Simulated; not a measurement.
System: ZrPbO₃, space group Pm-3m (No. 221).

Input file:
```
crystal:
  lattice:
    - [3.9704293365, 0.0, 0.0]
    - [0.0, 3.9704293365, 0.0]
    - [0.0, 0.0, 3.9704293365]
  atoms:
    - { symbol: Zr, position: [0.0, 0.0, 0.0] }
    - { symbol: Pb, position: [0.5, 0.5, 0.5] }
    - { symbol: O, position: [0.5, 0.0, 0.0] }
    - { symbol: O, position: [0.0, 0.0, 0.5] }
    - { symbol: O, position: [0.0, 0.5, 0.0] }
basis:
  ecutwfc: 420
kpoints:
  mp_grid: { grid: [8, 8, 8] }
hamiltonian:
  xc: pbe
scf:
  occupations: { method: fixed }
output:
  eigenvalues: true
phonons:
  method: dfpt
  dielectric: true
  rigid_motions: translations
  eigenvectors: true
```

Command:
```bash
dft run input.yaml --threads 1 --pin off --max-ram 3072MiB --backend cpu --events-out ev --progress --plain --runs-dir out
```

Computed with an electronic-structure code: harmonic phonon frequencies at the zone centre with atoms at rest in the given cell, without the long-range term of polar modes, the three translations left out, imaginary frequencies are negative; plane waves with PAW datasets, Γ-centred k mesh. Level: PBE, no spin polarisation.

- wave cutoff: 420 eV
- k mesh: 8×8×8
- occupations: fixed
- pressure: 35 GPa
- phonon method: linear response

What does the calculation give for the zone-centre optical phonon frequencies (the three acoustic modes are left out)?

Six modes are imaginary, the softest at 179.2i cm⁻¹, so the structure is dynamically unstable. The highest mode lies at 746.0 cm⁻¹ (without the field of polar modes). The optical modes lie at 179.2i (×3), 126.2i (×3), 115.8 (×3), 746.0 (×3) cm⁻¹.

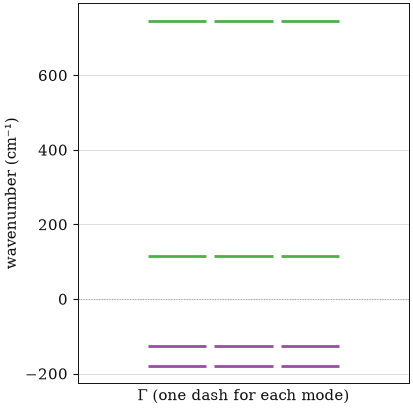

Imaginary frequencies are drawn as negative.

Caveats: response not fully shown to be converged on the k mesh.

Time and hardware: the PBE phonon run behind this took 78 s (wall time) on one thread of AMD EPYC 9R45 (Zen 5), with a peak memory of 1.4 GiB. The host was shared with other jobs. The program was a development build.
